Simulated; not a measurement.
Read the following structure.

```cif
data_structure
_symmetry_space_group_name_H-M 'P 1'
_symmetry_Int_Tables_number 1
_cell_length_a 8.0104
_cell_length_b 8.0104
_cell_length_c 23.8495
_cell_angle_alpha 90.000
_cell_angle_beta 90.000
_cell_angle_gamma 120.000
_cell_volume 1325.31
loop_
_atom_site_label
_atom_site_type_symbol
_atom_site_fract_x
_atom_site_fract_y
_atom_site_fract_z
_atom_site_occupancy
As1 As 0.50000 0.00000 0.35417 1
As2 As 0.50000 0.50000 0.35417 1
As3 As 0.00000 0.00000 0.35417 1
As4 As 0.00000 0.50000 0.35417 1
Al1 Al 0.16667 0.83333 0.38845 1
Al2 Al 0.16667 0.33333 0.38845 1
Al3 Al 0.66667 0.83333 0.38845 1
Al4 Al 0.66667 0.33333 0.38845 1
As5 As 0.67000 0.83335 0.50350 1
As6 As 0.66984 0.33370 0.50348 1
As7 As 0.16600 0.82934 0.50262 1
As8 As 0.16625 0.33355 0.50308 1
Al5 Al 0.33715 0.66632 0.46921 1
Al6 Al 0.33484 0.16641 0.47241 1
Al7 Al 0.83314 0.66488 0.46751 1
Al8 Al 0.83393 0.16578 0.46834 1
C1 C 0.14902 0.02534 0.62196 1
O1 O 0.30344 0.17291 0.62381 1
H1 H 0.11986 0.89377 0.64583 1
H2 H 0.02584 0.01324 0.59665 1
```

> Describe what this structure looks like.

The material is Al₈As₈H₂CO. The cell holds 20 atoms (8 Al, 8 As, 2 H, 1 C, 1 O), Z = 1. C is coordinated by two H and one O in a distorted trigonal planar arrangement (1.12 Å to H, 1.21 Å to O). Each O has one C at 1.21 Å. The coordination shell of H holds one C at 1.12 Å.

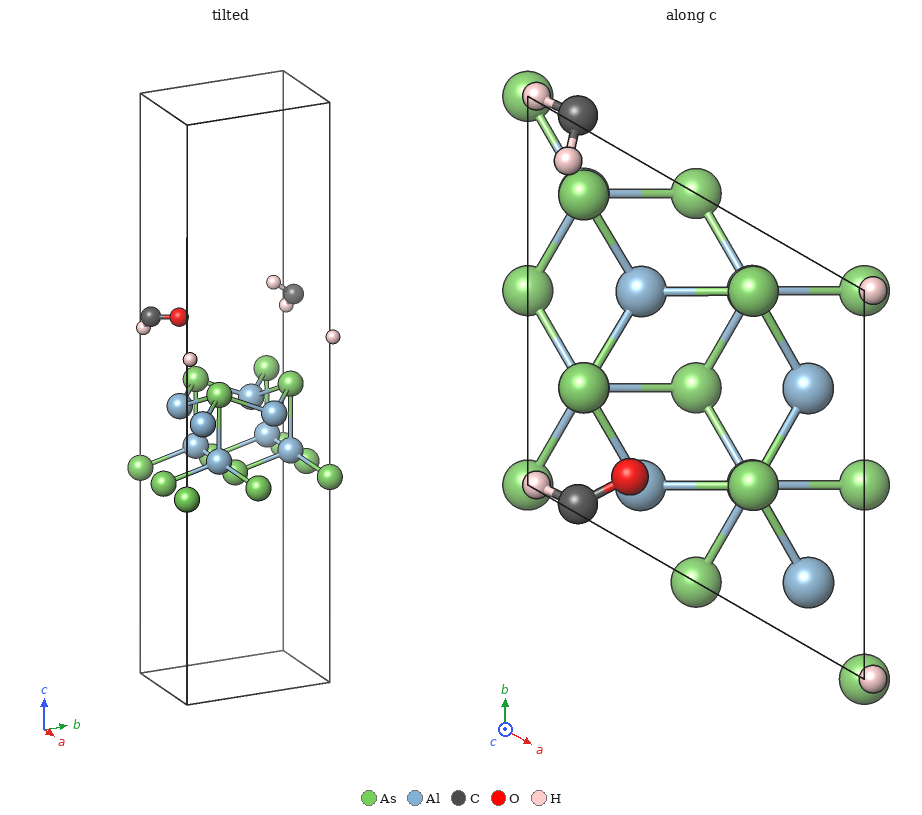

Ball-and-stick representation of a periodic structure, projected slightly off an axis and along the c axis. The frame is the simulation cell; atoms at its boundary are shown with their periodic copies.

The model was built from a structure based on an entry of the Crystallography Open Database, from which, or from its relaxed cell, a slab was cut and an adsorbate added. The atoms were relaxed in a fixed cell with the program, DFT PBE+D3(BJ), scalar-relativistic, plane waves, PAW, but for eight held in place.

Time and hardware: the PBE+D3(BJ) relaxation behind this (20 atoms in its input) took 20 min of wall time on 4 threads of AMD EPYC (Zen 3), with a peak memory of 2.8 GiB. Launch command: `dft run input.yaml --threads 4 --pin off --max-ram 10240MiB --backend cpu --events-out ev --progress --plain --runs-dir out`. The host was shared, and the program was a development build.
